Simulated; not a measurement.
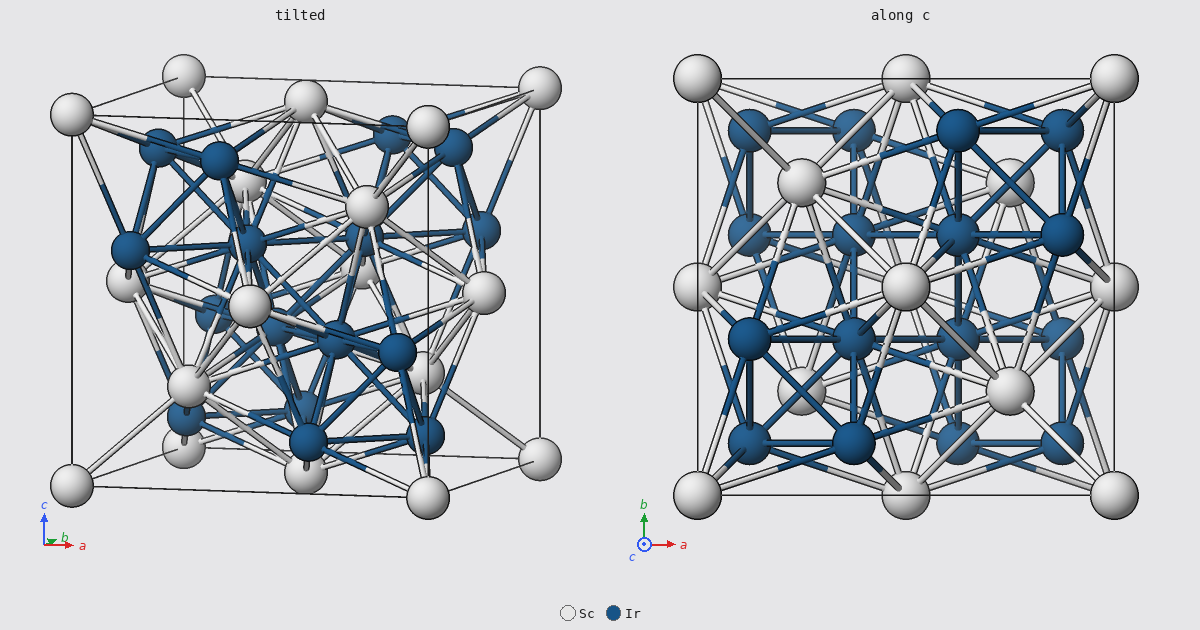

Drawn in the ball-and-stick manner and seen slightly off an axis and along the c axis. The edges of the conventional unit cell are marked. Cell: a = 7.32 Å, b = 7.32 Å, c = 7.32 Å, α = 90.00°, β = 90.00°, γ = 90.00°.

Provenance: a structure as deposited in the Crystallography Open Database. Earlier steps of the study, as a rule a relaxation of our own, may have changed the cell and positions, so they can lie some per cent off the listed ones. It was run through an electronic-structure code as a DFT input.

Question: What can be read from this drawing?

Answer: Formula: ScIr₂. It is face-centred cubic, space group Fd-3m (No. 227). It adopts the structure known as cubic Laves phase (C15, MgCu₂ type). The cell comprises 8 formula units: 8 Sc, 16 Ir. The Sc atoms are each bonded to twelve Ir and four Sc (about 3.0 Å to Ir, 3.2 Å to Sc). About every Ir there are six Sc and six Ir (about 3.0 Å to Sc, 2.6 Å to Ir). The bonds build a three-dimensional framework.

Setup: DFT PBEsol, scalar-relativistic, plane waves, PAW; an energy cutoff of 420 eV, k-points about 0.19 Å⁻¹ apart, Gaussian smearing of 0.1 eV, no spin polarisation.

Question: Metal or not?

Answer: No gap: in this calculation bands cross the Fermi level.

Question: What does a Bader analysis give?

Answer: Sc +1.57 e; Ir -0.79 e.

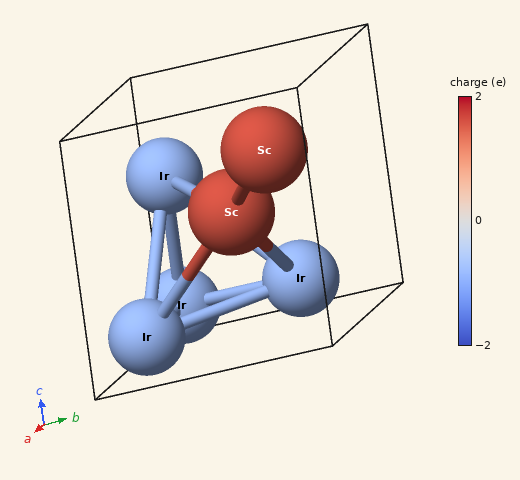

The atoms coloured by those charges. The run's cell of 6 atoms is drawn, so axes and origin can differ from the first picture.

Question: Can this geometry be taken as optimised?

Answer: Yes. All forces vanish to within 0.01 eV/Å. The pressure is 0.0 GPa, close to zero.

Timing: a run of the PBEsol single point behind this (6 atoms in its input) took 61 s of wall time on one thread of Arm Neoverse V2, with a peak memory of 0.53 GiB. Launch command: `dft run input.yaml --threads 1 --pin off --max-ram 2560MiB --backend cpu --events-out ev --progress --plain --runs-dir out`. The host was shared, and the program was a development build.
